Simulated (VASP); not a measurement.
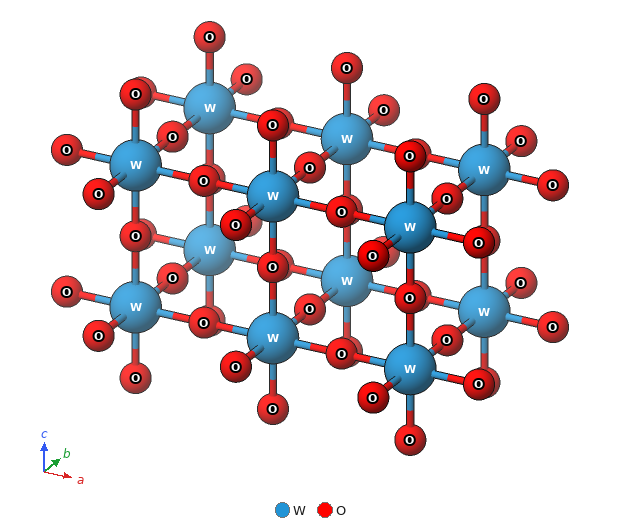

WO3 (space group Pm-3m, No. 221): a cell listed in the Materials Project, as set up for an electronic-structure calculation.

Bonds are taken as O–W below 2.1 Å; no other contact counts. The graph is simplified in the usual way: terminal and isolated atoms are pruned, two-connected atoms become edges.

**What kind of net remains, and which atoms are its nodes?**

A uninodal 6-connected, three-periodic net: W is a 6-connected node. O becomes part of the edges.

**Does the net have a name?**

It is the pcu net, known from NaCl, ReO3 and the B-X framework of perovskite.

**Is the net interpenetrated?**

It is a single net, without interpenetration.

**Give the point symbol of each node (shortest cycle at each angle).**

W: 4^12.6^3.

**How many nodes does the smallest cycle have?**

Four.

The simplified net, drawn on the atoms' positions. Nodes are coloured by element. Edges to nodes outside the piece are drawn as stubs.

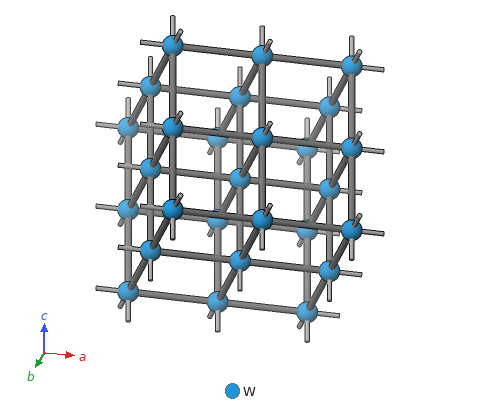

Timing: the PBE single point behind this (4 atoms in its input) needed 12 s (wall time) on one MPI rank of AMD EPYC 9R45 (Zen 5). The command was `mpirun -np 1 vasp_std > vasp.out`. The host was shared with other jobs, which can slow a run.
